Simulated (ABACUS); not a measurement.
## C: 7 runs along one coordinate

System: C (P6₃/mmc, 4 atoms in the cell).
Method: Kohn-Sham DFT of a periodic cell, PBEsol, PseudoDojo NC SR 0.4.1 PBEsol standard, no spin polarisation (ABACUS 3.10.1).

The 7 runs differ only in the geometry, by an even scaling of the cell at fixed fractional positions. The structure derives from an entry of the Crystallography Open Database.

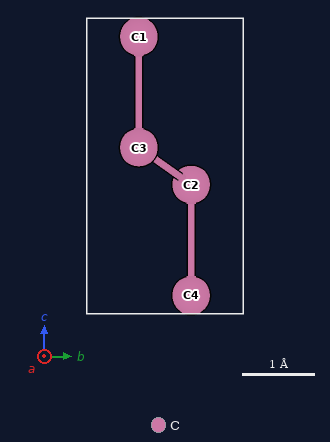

Figure 1. The structure of run 4 (ball-and-stick view of the cell of the calculation, along the a axis; atoms are numbered from 1 in the order of the input). An atom can appear more than once, as a periodic image.

### Input of run 4
```
INPUT_PARAMETERS
suffix              C
calculation         scf
basis_type          pw
pseudo_dir          ./
symmetry            1
dft_functional      pbesol
ecutwfc             82
pseudo_rcut         7
nspin               1
nbands              12
ks_solver           dav
smearing_method     fd
smearing_sigma      0.00367493
scf_thr             1e-08
scf_nmax            100
mixing_type         broyden
mixing_beta         0.7
cal_force           1
cal_stress          1
kpar                4
```

### File STRU of run 4
```
ATOMIC_SPECIES
C 12.0110 C.upf

LATTICE_CONSTANT
1.8897261246

LATTICE_VECTORS
2.5221000000 0.0000000000 0.0000000000
-1.2610500000 2.1842026709 0.0000000000
0.0000000000 0.0000000000 4.1186000000

ATOMIC_POSITIONS
Direct

C
0.0
4
0.6666666667 0.3333333333 0.9375000000 1 1 1
0.3333333333 0.6666666667 0.4375000000 1 1 1
0.6666666667 0.3333333333 0.5625000000 1 1 1
0.3333333333 0.6666666667 0.0625000000 1 1 1
```

### File KPT of run 4
```
K_POINTS
0
Gamma
12 12 7 0 0 0
```

Command:
```bash
OMP_NUM_THREADS=1 mpirun -np 4 abacus > log
```

Lattice vectors (Å) and fractional positions of run 4:
```
   2.522100    0.000000    0.000000
  -1.261050    2.184203    0.000000
   0.000000    0.000000    4.118600
C   0.666667  0.333333  0.937500
C   0.333333  0.666667  0.437500
C   0.666667  0.333333  0.562500
C   0.333333  0.666667  0.062500
```

Run 6 differs from it as follows:
```diff
-2.5221000000 0.0000000000 0.0000000000
--1.2610500000 2.1842026709 0.0000000000
-0.0000000000 0.0000000000 4.1186000000
+2.5552893324 0.0000000000 0.0000000000
+-1.2776446662 2.2129454759 0.0000000000
+0.0000000000 0.0000000000 4.1727983206
```

### Results, with one run withheld

```csv
run,volume per atom (Å³),"free energy per atom, from the lowest run given (meV)",pressure (GPa),gap on the mesh (eV)
1,5.332,27.68,28.91,2.97
2,5.445,11.09,17.68,3.05
3,5.559,2.09,7.46,3.12
4,5.672,0.00,−1.84,3.18
5,5.786,4.20,−10.31,3.24
6,5.899,?,?,?
7,6.012,29.26,−25.03,3.36
```

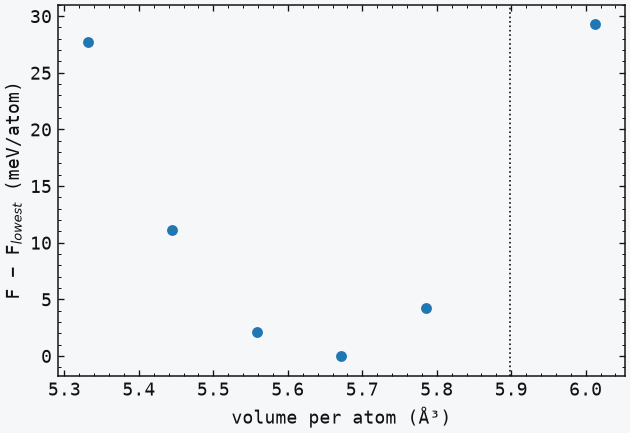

Figure 2. Free energy per atom of the runs given; the dotted line marks run 6.

What should run 6 give?

A cubic polynomial in V^(−2/3) (the Birch–Murnaghan form), fitted to the 6 runs given, misses them by at most 0.03 meV per atom. With x = V^(−2/3) − 0.31609 Å⁻², it reads F = 0.030915 + 327.96 x + 1.7973e+05 x² − 1.0279e+05 x³ (meV per atom). At run 6 it gives 14.14 meV per atom, and the run itself gives 14.12. The slope of the fit gives a pressure −dF/dV of −17.86 GPa there, and the run prints −18.02 GPa. The two needn't agree exactly: the fit is approximate, and the printed stress carries an error of its own. The fit has its minimum at 5.652 Å³ per atom, where V d²F/dV² gives 451 GPa. Cell shape and fractional positions are held, so this is the stiffness under even scaling; the relaxed bulk modulus wasn't computed. The gap on the mesh goes, without turning, from 2.97 eV in run 1 to 3.36 eV in run 7; run 6 has 3.30 eV. These are gaps of this functional on this mesh, which can miss the band edges; they aren't the measured gap.

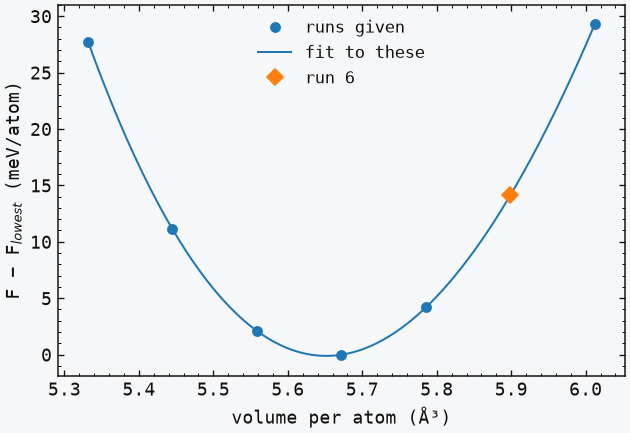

Figure 3. The fit and the withheld run.

### Some lines of the output (run 6)
```
[...]
                          Volume (Bohr^3) = 159.234
                             Volume (A^3) = 23.596
 E_Fermi        0.9787108319         13.3160440085
 E_Fermi        1.0430101279         14.1908808116
 E_Fermi        1.0573634407         14.3861676508
 E_Fermi        1.0561753878         14.3700033610
 E_Fermi        1.0569126741         14.3800346564
 E_KS(sigma->0) -48.0204470408       -653.3517002626
 E_Fermi        1.0568956168         14.3798025798
 final etot is -653.35170026 eV
 EFERMI = 14.37980258 eV
 TOTAL-PRESSURE: -180.153792 KBAR
 !FINAL_ETOT_IS -653.3517002625879968 eV
```

Cost: 7 timed runs behind this (PBEsol equation of state; inputs of 4 atoms) took 4.4 to 7.5 s of wall time each (median 5.2 s), on 4 MPI ranks of Intel Xeon 6975P-C (Granite Rapids). The hosts were shared, so the times are rough.
